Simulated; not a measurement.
Consider Ir.

Input

```
crystal:
  lattice:
    - [0.0, 2.154898871, 1.5235135018]
    - [2.154898871, 0.0, 1.5235135018]
    - [2.154898871, 2.154898871, 0.0]
  atoms:
    - { symbol: Ir, position: [0.0, 0.0, 0.0] }
basis:
  ecutwfc: 420
kpoints:
  mp_grid: { grid: [24, 24, 24] }
hamiltonian:
  xc: pbe
scf:
  occupations: { method: gaussian, width: 0.15 }
output:
  forces: true
  stress: true
  eigenvalues: true
  write_density: true
  write_potential: true
  elf: true
  volumetric_format: npy
```

Command:

```sh
dft run input.yaml --threads 1 --pin off --max-ram 2560MiB --backend cpu --events-out ev --progress --plain --runs-dir out
```

Below, planes, directions and counts refer to the conventional cell (a = 3.05 Å, b = 3.05 Å, c = 3.05 Å, α = 90.00°, β = 90.00°, γ = 90.00°).

Space group Im-3m (the run itself found I4/mmm); computed pressure about 22 GPa in this cell; computed without spin polarisation.

These are results of DFT PBE, scalar-relativistic, plane waves, PAW, not measurements.

What will maps of the valence pseudo-density and electron localisation function show?

Ir–Ir (2.64 Å): ρ at the midpoint is about 0.49 e/Å³; the ELF is about 0.35 at the midpoint.

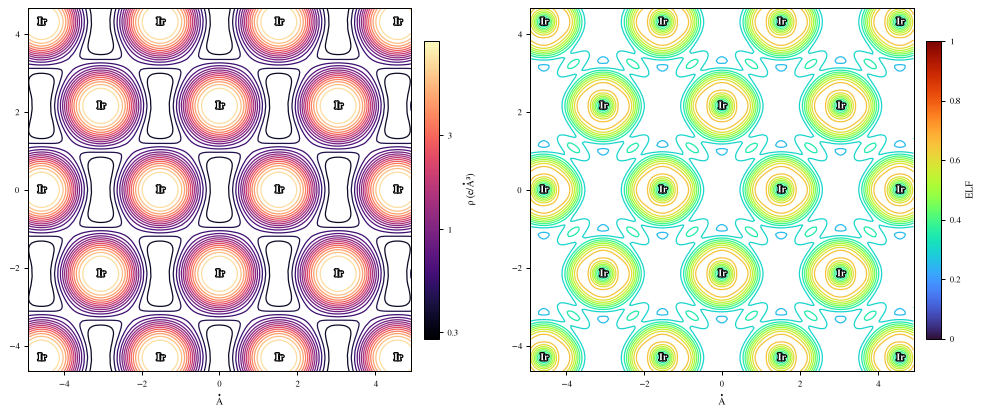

Computed valence pseudo-density and electron localisation function on the (101) plane of the conventional cell, in this order. 

The density is the valence pseudo-density of a PAW calculation; it isn't the true density close to the nuclei.

A run of the PBE single point behind this took 24 s of wall time on one thread of Intel Xeon Platinum 8259CL (Skylake/Cascade Lake), with a peak memory of 0.51 GiB. The host was shared with other jobs. The program was a development build.
